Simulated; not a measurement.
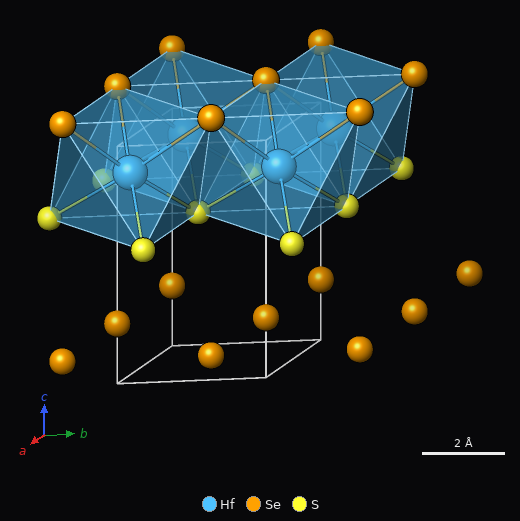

The input geometry (polyhedral view of the cell of the calculation, repeated 2 × 2 × 1, seen slightly off an axis; polyhedra are completed across the faces of the cell). An atom can appear more than once, as a periodic image.

# GW calculation of HfSeS

System: HfSeS (P3m1, 3 atoms in the cell).
Method: DFT, HSE06, plane waves, PAW, no spin polarisation (unnamed code).

The structure derives from a Materials Project entry. Some settings of this run were made unusual or wrong on purpose. The geometry comes from this level: r2scan-rvv10.

Input:
```yaml
crystal:
  lattice:
    - [3.6901667861, 0.0, 0.0]
    - [-1.845083393, 3.1957781809, 0.0]
    - [0.0, 0.0, 6.0486342113]
  atoms:
    - { symbol: Hf, position: [0.6666666667, 0.3333333333, 0.9878740777] }
    - { symbol: Se, position: [0.0, 0.0, 0.2535165108] }
    - { symbol: S, position: [0.3333333333, 0.6666666667, 0.7586094115] }
kpoints:
  mp_grid: { grid: [6, 6, 2] }
hamiltonian:
  xc: hse06
scf:
  occupations: { method: fixed }
gw:
  n_empty_bands: 8
  ecut_chi: 80
  qp_bands: [v1, c1]
  qp_kpoints: band_edges
  screening: { model: contour_deformation }
```

Run on 4 threads of AMD EPYC (Zen 3), 189 GiB of memory available, shared host.

Command:
```bash
dft run input.yaml --threads 4 --pin off --max-ram 4608MiB --backend cpu --events-out ev --progress --plain --runs-dir out
```

Output:
```
Engine: dft, x86_64-unknown-linux-gnu
Pseudopotentials: kind: paw
Pseudopotential: Hf, paw, valence charge 26, recommended cutoff 420 eV (normal), Hf.paw
Pseudopotential: Se, paw, valence charge 16, recommended cutoff 420 eV (normal), Se.paw
Pseudopotential: S, paw, valence charge 6, recommended cutoff 420 eV (normal), S.paw
Functional definition: HSE06
  parameter a = 0.25
  parameter omega = 0.11/bohr
  exchange = pbe_x - a*pbe_x_sr(omega) + a*exact_x_sr(omega)
  correlation = pbe_c
davidson cushion auto → on  (no smearing: the cushion is to keep the highest requested band from converging to the state above it; pin scf.eigensolver.cushion to override)
Crystal: 3 atoms, lattice volume = 71.331 Å³
Basis set: ecut = 420 eV, 1389 PW (Γ)
Bands: 29, of which v1, the nominal top of the filled ones, is band 24 counted from 1 (23 counted from 0)
Symmetry: 6 space group operations
Space group: P3m1 (ITA 156), of the structure as read, at distance tolerance 4.1e-5 Å
k-points: 14 of 72 (time reversal used)
Non-local potential: Hf, projectors of the file, l = 0: 3, l = 1: 2, l = 2: 2, l = 3: 3
Non-local potential: Se, projectors of the file, l = 0: 2, l = 1: 2, l = 2: 3, l = 3: 1
Non-local potential: S, projectors of the file, l = 0: 2, l = 1: 2, l = 2: 2
PAW form: soft (Blöchl's): semilocal exchange-correlation on the pseudo side does not see the compensation charge
PAW frozen core: Hf, regenerated for the run's functional, and the local potential with it (the file was generated under x = pbe(κ = 0.804, μ = 0.2195149727645171), c = pbe(β = 0.06672455060314922))
PAW frozen core: Se, regenerated for the run's functional, and the local potential with it (the file was generated under x = pbe(κ = 0.804, μ = 0.2195149727645171), c = pbe(β = 0.06672455060314922))
PAW frozen core: S, regenerated for the run's functional, and the local potential with it (the file was generated under x = pbe(κ = 0.804, μ = 0.2195149727645171), c = pbe(β = 0.06672455060314922))
PAW one-centre angular grid: Hf, 590 points (default); XC on 64 Gauss nodes
PAW one-centre angular grid: Se, 590 points (default); XC on 64 Gauss nodes
PAW one-centre angular grid: S, 110 points (default); XC on 64 Gauss nodes
Initial density: superposition of atomic densities (neutral atoms: chi_scale 0, normalization atom), corrected by the library's trained network
Initial wavefunctions: pseudopotential atomic-orbital guess
Functional: x = pbe(κ = 0.804, μ = 0.2195149727645171), c = pbe(β = 0.06672455060314922), warm-up for x = pbe(κ = 0.804, μ = 0.2195149727645171) + 0.25 (exact − pbe) at short range (hse, ω = 0.20786987370883472 Å⁻¹), c = pbe(β = 0.06672455060314922); HSE06 as pw.x's `hse` composes it (authors' and Libxc's form: `xc: wpbeh`)
SCF iter   1: F=—  HF=-22096.812825 eV  |F-HF|=—  |Δ(HF+E_count)|=         —  Δρ=1.89e-3  dr2=3.26e-3  ethr=1.77e-3  ⟨swp⟩=6.1  Hψ=1656  notcnv=0
preconditioner: auto → none  [insulator: Δε(μ)=0.700 eV  Ē_g=12.111 eV  n_scr=22 (ndim 8)  ℏωp=24.1 eV  f_vac=0.100]
SCF iter   2: F=—  HF=-22096.813006 eV  |F-HF|=—  |Δ(HF+E_count)|=   1.81e-4  Δρ=1.14e-3  dr2=1.75e-3  ethr=6.79e-6  ⟨swp⟩=4.9  Hψ=1392  notcnv=0
iter 3 solved again at ethr=3.10e-7 eV; its pass at ethr=3.65e-6 eV (dr2=1.49e-4 eV) is discarded
SCF iter   3: F=—  HF=-22096.812678 eV  |F-HF|=—  |Δ(HF+E_count)|=   3.28e-4  Δρ=5.99e-4  dr2=1.50e-4  ethr=3.10e-7  ⟨swp⟩=2.8  Hψ=1921  notcnv=0  defer=1
SCF iter   4: F=—  HF=-22096.812821 eV  |F-HF|=—  |Δ(HF+E_count)|=   1.44e-4  Δρ=2.33e-4  dr2=6.24e-5  ethr=3.10e-7  ⟨swp⟩=3.4  Hψ=1048  notcnv=0
SCF iter   5: F=-22096.812832 eV  HF=-22096.812833 eV  |F-HF|=1.56e-6  |Δ(HF+E_count)|=   1.20e-5  Δρ=9.56e-5  dr2=7.45e-6  ethr=1.30e-7  ⟨swp⟩=3.4  Hψ=1021  notcnv=0
SCF 1 stopped early in 5 iterations: F = -22096.812832 eV  dr2 = 7.45e-6
  greatest PAW one-centre occupation: 1.000 electrons in one spin orbital (limit 2), on the Se atom at site 1 (counted from 0), in its partial waves of l = 2
Initial density: handed on by an earlier stage of this run
Initial wavefunctions: those handed on with the density
Functional: x = pbe(κ = 0.804, μ = 0.2195149727645171) + 0.25 (exact − pbe) at short range (hse, ω = 0.20786987370883472 Å⁻¹), c = pbe(β = 0.06672455060314922); HSE06 as pw.x's `hse` composes it (authors' and Libxc's form: `xc: wpbeh`)
Exchange kernel: α = 0.2500, screened, ω = 0.2079 Å⁻¹, Wigner–Seitz truncation, v(0) = 1023.7250 eV·Å³, q-mesh 6×6×2, nearest image of the exchange supercell L = 12.10 Å, pair-density grid 18×18×27, without the augmentation charges, whose exchange is taken in its separable form by FFT convolution over the k-point mesh (sized by the pseudopotential files, 24×24×45 at the most), smooth part of the exact exchange by density-matrix convolution
Frozen-core exchange: fock
SCF iter   1: F=—  HF=-22099.536317 eV  |F-HF|=—  |Δ(HF+E_count)|=         —  Δρ=6.48e-3  dr2=7.34e-2  ethr=1.55e-7  ⟨swp⟩=8.0  Hψ=2414  notcnv=0
preconditioner: auto → none  [insulator: Δε(μ)=1.526 eV  Ē_g=15.150 eV  n_scr=22 (ndim 8)  ℏωp=24.1 eV  f_vac=0.100]
SCF iter   2: F=—  HF=-22099.479108 eV  |F-HF|=—  |Δ(HF+E_count)|=   5.72e-2  Δρ=4.62e-3  dr2=3.97e-2  ethr=1.55e-7  ⟨swp⟩=6.3  Hψ=2102  notcnv=0
SCF iter   3: F=—  HF=-22099.472087 eV  |F-HF|=—  |Δ(HF+E_count)|=   7.02e-3  Δρ=2.16e-3  dr2=9.63e-3  ethr=1.55e-7  ⟨swp⟩=6.1  Hψ=1875  notcnv=0
SCF iter   4: F=—  HF=-22099.487086 eV  |F-HF|=—  |Δ(HF+E_count)|=   1.50e-2  Δρ=1.47e-3  dr2=2.99e-3  ethr=1.55e-7  ⟨swp⟩=5.0  Hψ=1766  notcnv=0
SCF iter   5: F=—  HF=-22099.485993 eV  |F-HF|=—  |Δ(HF+E_count)|=   1.09e-3  Δρ=6.23e-4  dr2=2.35e-4  ethr=1.55e-7  ⟨swp⟩=4.9  Hψ=1411  notcnv=0
SCF iter   6: F=—  HF=-22099.486220 eV  |F-HF|=—  |Δ(HF+E_count)|=   2.27e-4  Δρ=3.05e-4  dr2=8.77e-5  ethr=1.55e-7  ⟨swp⟩=4.0  Hψ=1277  notcnv=0
SCF iter   7: F=-22099.486191 eV  HF=-22099.486193 eV  |F-HF|=1.26e-6  |Δ(HF+E_count)|=   2.79e-5  Δρ=9.09e-5  dr2=5.84e-6  ethr=1.55e-7  ⟨swp⟩=3.0  Hψ=1074  notcnv=0
SCF 2 stopped early in 7 iterations: F = -22099.486191 eV  dr2 = 5.84e-6
  greatest PAW one-centre occupation: 1.002 electrons in one spin orbital (limit 2), on the Hf atom at site 0 (counted from 0), in its partial waves of l = 0
hybrid outer 1: dexx = +1.802e-2 eV, tail = 1.22e-3 eV
Exchange kernel: α = 0.2500, screened, ω = 0.2079 Å⁻¹, Wigner–Seitz truncation, v(0) = 1023.7250 eV·Å³, q-mesh 6×6×2, nearest image of the exchange supercell L = 12.10 Å, pair-density grid 18×18×27, without the augmentation charges, whose exchange is taken in its separable form by FFT convolution over the k-point mesh (sized by the pseudopotential files, 24×24×45 at the most), smooth part of the exact exchange by density-matrix convolution
Frozen-core exchange: fock
SCF iter   1: F=—  HF=-22099.486100 eV  |F-HF|=—  |Δ(HF+E_count)|=         —  Δρ=1.43e-4  dr2=4.40e-5  ethr=1.27e-5  ⟨swp⟩=2.1  Hψ=897  notcnv=0
preconditioner: auto → none  [insulator: Δε(μ)=1.426 eV  Ē_g=14.862 eV  n_scr=22 (ndim 8)  ℏωp=24.1 eV  f_vac=0.101]
iter 2 solved again at ethr=8.67e-10 eV; its pass at ethr=6.38e-8 eV (dr2=4.16e-7 eV) is discarded
SCF iter   2: F=—  HF=-22099.486096 eV  |F-HF|=—  |Δ(HF+E_count)|=   4.38e-6  Δρ=4.12e-5  dr2=7.39e-7  ethr=8.67e-10  ⟨swp⟩=3.7  Hψ=2221  notcnv=0
SCF iter   3: F=—  HF=-22099.486098 eV  |F-HF|=—  |Δ(HF+E_count)|=   2.21e-6  Δρ=2.44e-5  dr2=4.78e-7  ethr=8.67e-10  ⟨swp⟩=4.3  Hψ=1439  notcnv=0
SCF iter   4: F=-22099.486098 eV  HF=-22099.486098 eV  |F-HF|=8.24e-9  |Δ(HF+E_count)|=   1.15e-7  Δρ=6.70e-6  dr2=2.13e-8  ethr=8.67e-10  ⟨swp⟩=3.0  Hψ=964  notcnv=0
SCF 3 converged in 4 iterations: F = -22099.486098 eV  dr2 = 2.13e-8
```

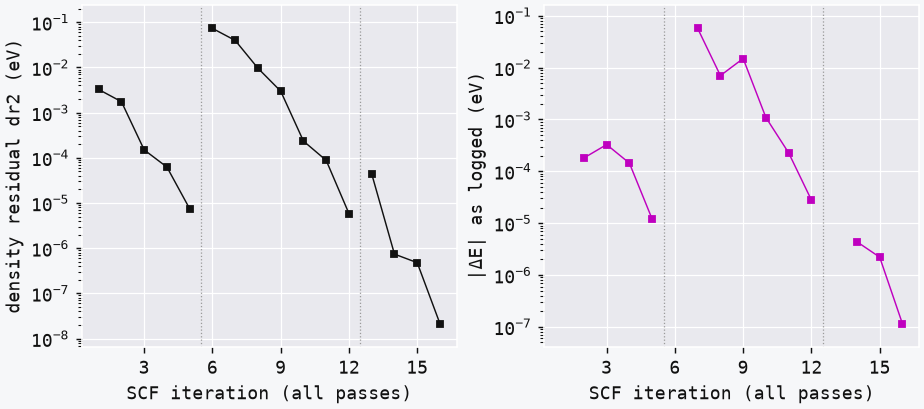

Convergence of the self-consistent field: density residual dr2 and size of the energy change against the SCF iteration. The run starts with a semilocal functional; after that each stretch between dotted lines is one SCF of the hybrid functional between two exact rebuilds of the exchange operator by the outer loop. Early passes are stopped at a loose threshold. The passes take 5, 7 and 4 iterations.

```
hybrid outer 2: dexx = +2.551e-6 eV, tail = 1.47e-7 eV, Δε = 6.25e-3 eV (about 2.62e-4 eV left of the loop's levels)
NSCF: frozen V_eff on 14 k-points
Exchange-term sweep: 0 of 14 (spin, k) points
Exchange-term sweep: 1 of 14 (spin, k) points
Exchange-term sweep: 2 of 14 (spin, k) points
Exchange-term sweep: 3 of 14 (spin, k) points
Exchange-term sweep: 4 of 14 (spin, k) points
Exchange-term sweep: 5 of 14 (spin, k) points
Exchange-term sweep: 6 of 14 (spin, k) points
Exchange-term sweep: 7 of 14 (spin, k) points
Exchange-term sweep: 8 of 14 (spin, k) points
Exchange-term sweep: 9 of 14 (spin, k) points
Exchange-term sweep: 10 of 14 (spin, k) points
Exchange-term sweep: 11 of 14 (spin, k) points
Exchange-term sweep: 12 of 14 (spin, k) points
Exchange-term sweep: 13 of 14 (spin, k) points
Exchange-term sweep: 14 of 14 (spin, k) points
G₀W₀ screening: q 1/14
G₀W₀ screening: q 2/14 (q-point 11)
G₀W₀ screening: q 3/14 (q-point 12)
G₀W₀ screening: q 4/14 (q-point 3)
G₀W₀ screening: q 5/14 (q-point 4)
G₀W₀ screening: q 6/14 (q-point 5)
G₀W₀ screening: q 7/14 (q-point 6)
G₀W₀ screening: q 8/14 (q-point 9)
G₀W₀ screening: q 9/14 (q-point 10)
G₀W₀ screening: q 10/14 (q-point 7)
G₀W₀ screening: q 11/14 (q-point 8)
G₀W₀ screening: q 12/14 (q-point 13)
G₀W₀ screening: q 13/14 (q-point 14)
G₀W₀ screening: q 14/14 (q-point 2)
G₀W₀ self-energy: k 1/8
G₀W₀ self-energy: k 2/8
G₀W₀ self-energy: k 3/8
G₀W₀ self-energy: k 4/8
G₀W₀ self-energy: k 5/8
G₀W₀ self-energy: k 6/8
G₀W₀ self-energy: k 7/8
G₀W₀ self-energy: k 8/8
hybrid SCF converged: 2 outer / 11 inner (+5 warm-up), last move |dexx| = 2.55e-6 eV, tail = 1.47e-7 eV
Stability not checked: this state was not tested for a lower state beside it, because the functional holds exact exchange (a hybrid, or Hartree-Fock), whose exchange loop this test does not read (fock_operator; see scf.lower_state_search)
Free energy (F): -22099.486098 eV
Frozen-core exchange: fock
Harris-Foulkes:  -22099.486098 eV  (|F-HF|=8.24e-9)
Internal energy: -22099.486098 eV  (E = F + TS)
E sigma→0 (E₀):  -22099.486098 eV
Fermi energy:    9.483658 eV
--- Per-component energies (eV) ---
  E_band       = -686.108647
  E_kinetic    = 641.523892
  E_local      = -10380.970431  (includes V_loc(G=0)·N_el)
  E_nonlocal   = -1827.548421
  E_hartree    = 4899.595393
  E_xc         = -398.011290
  E_vxc        = -358.361417  (∫ρ·V_xc dr)
  E_exx        = -194.775219  (= α·E_x^exact, valence–valence)
  E_paw        = -9332.623044  (= ΣΔE_a)
  E_vpaw       = 1829.609665  (= ΣTr[D̂ρ^β])
  E_aug_tail   = -0.000598  (compensation charges beyond the density's cutoff)
  E_ewald      = -5506.664074
  E_core_change = -0.012306  (= ΣΔE_core)
  E_smearing   = -0.000000  (= −TS)
  E_closure    = -0.000000  (closes the sum)
  Σ components = -22099.486098   (vs F -22099.486098, Δ=0.00e0)
--- Band table (eV; the first three rows and the last of 14) ---
  k-point 0: bands = ["-56.2412", "-40.8179", "-40.8179", "-40.8105", "-40.8105", "-40.8105", "-23.5279", "-23.4116", "-23.4116", "-6.2306", "-6.2027", "-6.1826", "-6.1826", "-6.1779", "-6.1779", "-6.1696", "-5.3380", "-3.5291", "3.9261", "6.1827", "6.1827", "9.3094", "9.4837", "9.4837", "11.9333", "11.9333"]
  k-point 1: bands = ["-56.2411", "-40.8179", "-40.8179", "-40.8105", "-40.8105", "-40.8105", "-23.5277", "-23.4116", "-23.4116", "-6.2330", "-6.2026", "-6.1826", "-6.1826", "-6.1779", "-6.1779", "-6.1696", "-5.0838", "-3.9451", "5.1803", "6.2236", "6.2236", "7.2319", "9.3342", "9.3342", "11.8920", "11.8920"]
  k-point 2: bands = ["-56.2396", "-40.8179", "-40.8178", "-40.8106", "-40.8103", "-40.8103", "-23.5178", "-23.4638", "-23.4235", "-6.2200", "-6.2008", "-6.1904", "-6.1808", "-6.1806", "-6.1783", "-6.1737", "-5.0063", "-3.5604", "4.3441", "5.7870", "6.3109", "7.6457", "8.7984", "9.1906", "11.7753", "12.7418"]
  k-point 13: bands = ["-56.2340", "-40.8177", "-40.8176", "-40.8102", "-40.8101", "-40.8098", "-23.5569", "-23.5509", "-23.4825", "-6.1954", "-6.1943", "-6.1889", "-6.1889", "-6.1848", "-6.1836", "-6.1721", "-3.8343", "-3.4067", "4.9563", "5.0550", "5.2501", "6.7039", "7.2166", "7.2938", "12.7860", "13.2120"]
  guard bands above this table: 3 of the run's 29 bands. The solve was not asked for them (output.publish_guard_bands: true or output.eigenvalues: true publishes all)
--- G₀W₀: contour deformation, 6 samples at zero and on the imaginary axis and 1 off it, 72 q-points, 8 empty bands' worth ---
  eigenvalues of the whole cell's RPA ε∞ on this k-mesh (on a slab, of 1 + 4πα/V) = 4.1076, 9.0600, 9.0600; static W/v taken at q = 0 is 0.158364
  bands read: the sum over 32 bands ends inside a degenerate multiplet in 1 slot, whose members it reads at an even weight; the widest, k=0: bands 32 to 33 (counted from 1) at 1/2 each
  gw.qp_kpoints: band_edges: 8 of 14 stored k-points solved, in 1 pass; an edge of the gap read off the rows below is read off those points alone
    valence top: of the k-points left out ik 8 came nearest to being solved in a further pass, in band 24 (counted from 1, as in the quasiparticle table): it holds the edge there only if its correction is more favourable than any solved in that band by at least 0.866 eV; those differ by 0.146 eV
    conduction bottom: of the k-points left out ik 11 came nearest to being solved in a further pass, in band 25 (counted from 1, as in the quasiparticle table): it holds the edge there only if its correction is more favourable than any solved in that band by at least 0.932 eV; those differ by 0.105 eV
    ik  band        ε_KS         Σx   Σc(E_QP)       V_xc       Z   E_QP_lin       E_QP  E_QP is
     0    24      9.4837   -18.1963     2.5218   -16.6287  0.8020    10.4263    10.4378  root
     0    25     11.9333   -10.4678    -3.1391   -15.1059  0.7875    13.4861    13.4323  root
     1    24      9.3342   -18.0822     2.5429   -16.4727  0.7999    10.2562    10.2677  root
     1    25     11.8920   -10.3804    -3.1255   -14.9989  0.7884    13.4378    13.3851  root
     2    24      9.1906   -18.1491     2.7696   -16.3161  0.7899    10.1144    10.1272  root
     2    25     11.7753   -10.1248    -2.9856   -14.5681  0.7909    13.2815    13.2330  root
     3    24      8.7231   -17.6272     2.4936   -16.0254  0.7916     9.6034     9.6149  root
     3    25     11.7302   -10.0695    -2.9567   -14.4873  0.7928    13.2395    13.1913  root
     4    24      8.1350   -17.7698     2.7487   -15.8558  0.7819     8.9576     8.9697  root
     4    25     11.2561    -9.8909    -2.7296   -14.0339  0.7963    12.7091    12.6695  root
     5    24      8.2585   -17.8691     2.7333   -15.9883  0.7851     9.0989     9.1110  root
     5    25     11.1434    -9.5778    -2.7724   -13.7601  0.7982    12.5921    12.5534  root
     6    24      7.9955   -17.9073     2.8739   -15.8418  0.7801     8.7920     8.8039  root
     6    25     11.0499    -9.9172    -2.6128   -13.9293  0.7978    12.4860    12.4493  root
     7    24      8.2406   -18.1332     2.8566   -16.1215  0.7856     9.0734     9.0855  root
     7    25     10.9128    -9.5921    -2.6906   -13.6762  0.7983    12.3424    12.3062  root
```

What the run reported:

```tsv
quantity	value
outcome	converged
space group (tolerance 0.01 Å)	P3m1 (156)
electrons treated	48
free energy	−22099.4861 eV
Fermi energy	9.484 eV
gap on the k-point mesh	1.43 eV
quasiparticle gap on the mesh	1.87 eV
wall time	73 s (CPU time 3.7 min)
peak memory	1.5 GiB
```

What went wrong:

Some settings of this run were drawn to be unusual or wrong. It converged; results that depend on the unusual settings are not reference values. The GW levels are not extrapolated in basis or mesh.
